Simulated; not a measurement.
## Energy of ZnS along a shift of atoms along one path

System: ZnS (8 atoms in the cell).
Method: DFT PBE, scalar-relativistic, plane waves, PAW, no spin polarisation.

The 8 runs differ only in the geometry, by a shift of atoms along one path in a fixed cell. The shift s is measured from run 5: S8 moves along the Cartesian direction (1.00, 0.00, 0.00), and Zn1, Zn2, Zn3, Zn4 and S7 with it in fixed proportion. The structure derives from an entry of the Crystallography Open Database.

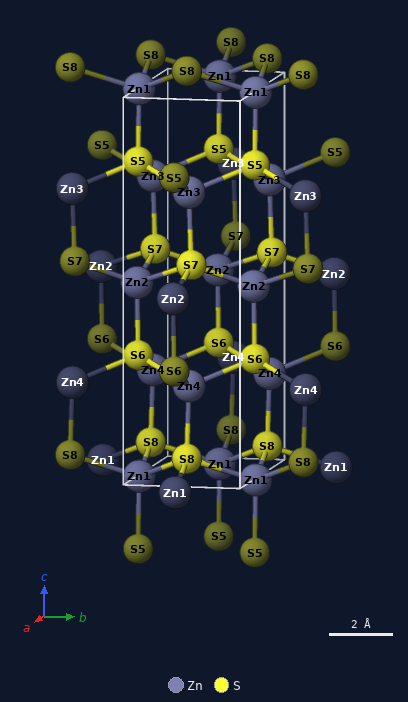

Figure 1. The structure of run 5 (ball-and-stick view of the cell 2 times as large as that of the calculation, set on its symmetry axes, seen slightly off an axis; neighbours outside the cell are drawn fainter; atoms are numbered from 1 in the order of the input). An atom can appear more than once, as a periodic image.

**Input of run 5**
```yaml
crystal:
  lattice:
    - [3.8454929876, 0.0, 0.0]
    - [-1.9227464938, 3.3302946173, 0.0]
    - [0.0, 0.0, 12.6106666232]
  atoms:
    - { symbol: Zn, position: [0.324793926, 0.6666666667, 0.0026098951] }
    - { symbol: Zn, position: [0.3418727407, 0.6666666667, 0.5026098951] }
    - { symbol: Zn, position: [0.6671670914, 0.3333333333, 0.2526098951] }
    - { symbol: Zn, position: [0.666166242, 0.3333333333, 0.7526098951] }
    - { symbol: S, position: [0.3333333333, 0.6666666667, 0.1898901049] }
    - { symbol: S, position: [0.3333333333, 0.6666666667, 0.6898901049] }
    - { symbol: S, position: [0.6471633155, 0.3333333333, 0.4398901049] }
    - { symbol: S, position: [0.6861700178, 0.3333333333, 0.9398901049] }
basis:
  ecutwfc: 420
kpoints:
  mp_grid: { grid: [12, 12, 2] }
hamiltonian:
  xc: pbe
scf:
  occupations: { method: gaussian, width: 0.05 }
output:
  forces: true
  stress: true
  eigenvalues: true
```

Command:
```bash
dft run input.yaml --threads 2 --pin off --max-ram 5120MiB --backend cpu --events-out ev --progress --plain --runs-dir out
```

Run 6 differs from it as follows:
```diff
-    - { symbol: Zn, position: [0.324793926, 0.6666666667, 0.0026098951] }
-    - { symbol: Zn, position: [0.3418727407, 0.6666666667, 0.5026098951] }
-    - { symbol: Zn, position: [0.6671670914, 0.3333333333, 0.2526098951] }
-    - { symbol: Zn, position: [0.666166242, 0.3333333333, 0.7526098951] }
+    - { symbol: Zn, position: [0.3191009877, 0.6666666667, 0.0026098951] }
+    - { symbol: Zn, position: [0.3475656789, 0.6666666667, 0.5026098951] }
+    - { symbol: Zn, position: [0.6675007078, 0.3333333333, 0.2526098951] }
+    - { symbol: Zn, position: [0.6658326255, 0.3333333333, 0.7526098951] }
-    - { symbol: S, position: [0.6471633155, 0.3333333333, 0.4398901049] }
-    - { symbol: S, position: [0.6861700178, 0.3333333333, 0.9398901049] }
+    - { symbol: S, position: [0.6341610815, 0.3333333333, 0.4398901049] }
+    - { symbol: S, position: [0.6991722519, 0.3333333333, 0.9398901049] }
```

**Results, with one run withheld**

```csv
run,shift s of S8 (Å),"free energy per atom, from the lowest run given (meV)",pressure (GPa),gap on the mesh (eV),force along the path (eV/Å)
1,−0.2750,60.10,1.42,2.05,5.171
2,−0.1750,13.67,0.34,2.07,2.367
3,−0.0500,0.00,0.01,2.08,−0.574
4,−0.0250,2.70,0.08,2.08,−1.156
5,0.0000,7.24,0.18,2.07,−1.751
6,0.0500,?,?,?,?
7,0.0750,32.52,0.78,2.06,−3.688
8,0.1000,45.15,1.08,2.05,−4.406
```

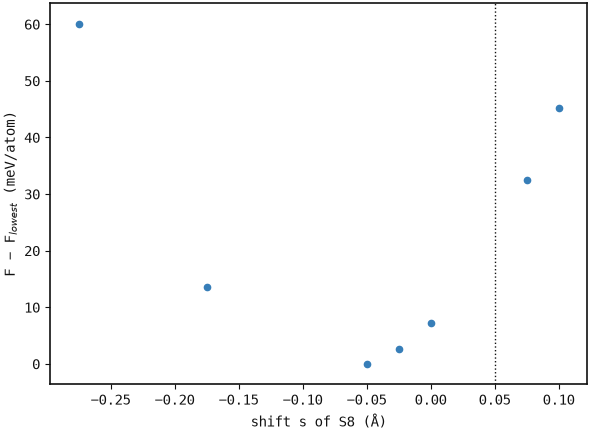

Figure 2. Free energy per atom of the runs given; the dotted line marks run 6.

Estimate the energy of run 6 from the others.

A cubic polynomial in the coordinate, fitted to the 7 runs given, misses them by at most 0.28 meV per atom. With x = s + 0.0500, it reads F = −0.25734 + 78.09 x + 1508 x² − 135.57 x³ (meV per atom). At run 6 it gives 22.50 meV per atom, and the run itself gives 22.06. The slope of the fit gives a force −dF/ds of −3.005 eV/Å along the path (summed over the atoms that move), and the printed forces give −3.010 eV/Å. The fit has its minimum at s = −0.0758 Å. The gap on the mesh lies between 2.05 eV (run 1) and 2.08 eV (run 3); run 6 has 2.06 eV. These are gaps of this functional on this mesh, which can miss the band edges; they aren't the measured gap.

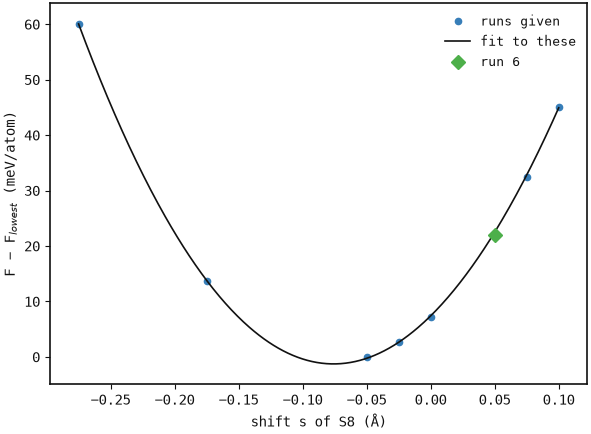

Figure 3. The fit and the withheld run.

**Output, shortened to warnings, some set-up lines, iterations and results (run 6)**
```
Basis set: ecut = 420 eV, 3151 PW (Γ), exchange–correlation on 54×54×180 points (8 copies of the dense FFT grid, shifted against one another)
Symmetry: 2 space group operations
k-points: 86 of 288 (time reversal used)
Initial density: superposition of atomic densities (neutral atoms: chi_scale 0, normalization atom), corrected by the library's trained network
[...]
SCF iter   1: F=—  HF=-16890.730341 eV  |F-HF|=—  |Δ(HF+E_count)|=         —  Δρ=5.60e-4  dr2=5.57e-4  ethr=1.77e-3  ⟨swp⟩=8.8  Hψ=17293  notcnv=0
SCF iter   2: F=—  HF=-16890.731123 eV  |F-HF|=—  |Δ(HF+E_count)|=   7.82e-4  Δρ=4.40e-4  dr2=2.64e-4  ethr=7.74e-7  ⟨swp⟩=2.7  Hψ=8338  notcnv=0
SCF iter   3: F=—  HF=-16890.731298 eV  |F-HF|=—  |Δ(HF+E_count)|=   1.75e-4  Δρ=1.99e-4  dr2=3.95e-5  ethr=3.67e-7  ⟨swp⟩=2.0  Hψ=6486  notcnv=0
SCF iter   4: F=—  HF=-16890.731188 eV  |F-HF|=—  |Δ(HF+E_count)|=   1.10e-4  Δρ=7.36e-5  dr2=9.36e-6  ethr=5.48e-8  ⟨swp⟩=2.0  Hψ=6377  notcnv=0
SCF iter   5: F=—  HF=-16890.731188 eV  |F-HF|=—  |Δ(HF+E_count)|=   6.38e-7  Δρ=3.33e-5  dr2=1.72e-6  ethr=1.30e-8  ⟨swp⟩=2.2  Hψ=6059  notcnv=0
SCF iter   6: F=—  HF=-16890.731189 eV  |F-HF|=—  |Δ(HF+E_count)|=   1.58e-6  Δρ=1.15e-5  dr2=1.93e-7  ethr=2.38e-9  ⟨swp⟩=2.2  Hψ=6580  notcnv=0
SCF iter   7: F=-16890.731189 eV  HF=-16890.731189 eV  |F-HF|=4.25e-8  |Δ(HF+E_count)|=   1.47e-7  Δρ=5.91e-6  dr2=3.77e-8  ethr=1.39e-10  ⟨swp⟩=6.9  Hψ=14943  notcnv=0
SCF 1 converged in 7 iterations: F = -16890.731189 eV  dr2 = 3.77e-8
SCF converged after 7 iterations
Free energy (F): -16890.731189 eV
Harris-Foulkes:  -16890.731189 eV  (|F-HF|=4.25e-8)
Internal energy: -16890.731189 eV  (E = F + TS)
E sigma→0 (E₀):  -16890.731189 eV
Fermi energy:    6.556287 eV
--- Per-component energies (eV) ---
  E_band       = 3.407522
  E_kinetic    = 951.748353
  E_local      = -8242.412936  (includes V_loc(G=0)·N_el)
  E_nonlocal   = 2571.653704
  E_hartree    = 3445.084919
  E_xc         = -936.643530
  E_vxc        = -556.911924  (∫ρ·V_xc dr)
  E_paw        = -9714.925483  (= ΣΔE_a)
  E_vpaw       = -1610.837129  (= ΣTr[D̂ρ^β])
  E_aug_tail   = -0.001428  (compensation charges beyond the density's cutoff)
  E_ewald      = -4965.234790
  E_smearing   = -0.000000  (= −TS)
  E_closure    = 0.000000  (closes the sum)
  Σ components = -16890.731189   (vs F -16890.731189, Δ=0.00e0)
--- Forces (eV/Å), atoms counted from 1 ---
  atom   1  Zn     0.96957475     0.28796543     0.18197331
  atom   2  Zn    -0.96957475     0.28796543     0.18197331
  atom   3  Zn    -0.05351278     0.00276113     0.01365134
  atom   4  Zn     0.05351278     0.00276113     0.01365134
  atom   5  S      0.00011590     0.00956947    -0.00160960
  atom   6  S     -0.00011590     0.00956947    -0.00160960
  atom   7  S      1.07916915    -0.30029409    -0.19401182
  atom   8  S     -1.07916915    -0.30029409    -0.19401182
  max |Σ_I F_I| component: 6.45e-6 eV/Å
--- Stress (GPa, compression-positive) ---
        1.043430       0.000000       0.000000
        0.000000       0.374524       0.437053
        0.000000       0.437053       0.193991
  P = ⅓ Tr σ = 0.5373 GPa (5.373 kbar)
```

Cost: 8 timed runs behind this (PBE single point; inputs of 8 atoms) took 49 to 63 s of wall time each (median 53 s), on 2 threads of AMD EPYC (Zen 3). The hosts were shared, so the times are rough. The program was a development build.
